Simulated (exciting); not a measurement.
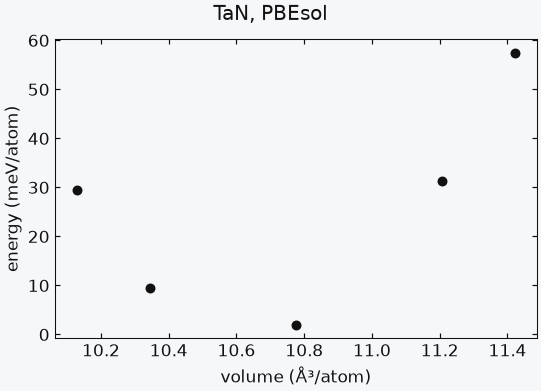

The picture above shows the energy against volume for TaN, space group P-6m2 (No. 187).

Cell as given: a = 2.938 Å, b = 2.938 Å, c = 2.883 Å, α = 90.00°, β = 90.00°, γ = 120.00°; 2 atoms.

How it was computed, with exciting sodium: all-electron LAPW DFT, no spin polarisation; energies at scaled volumes of the given cell, shape and fractions fixed, counted from the fit's minimum, third-order Birch-Murnaghan fit. Level: PBEsol.

k mesh 10×10×9; occupations Fermi–Dirac; smearing width 0.05 eV; potentials all electron LAPW+lo, shipped species files; program settings rgkmax 7.5.

The points at volume 10.56 Å³/atom and 10.99 Å³/atom are left out of the plot. What values does the calculation give there?

```tsv
volume (Å³/atom)	energy (meV/atom)
10.56	0.57
10.99	12.58
```

Note: the atomic fractions, and in a volume scan the shape, are frozen while scaling, which makes layered, chain and framework solids too stiff.

Cost: 7 of the runs behind this (PBEsol equation of state; inputs of 2 atoms) took 5.1 to 6.9 min of wall time each (median 5.7 min), on one thread of Intel Xeon Platinum 8175M (Skylake/Cascade Lake). Launch command: `OMP_NUM_THREADS=1 exciting_smp`. The hosts were shared with other jobs.
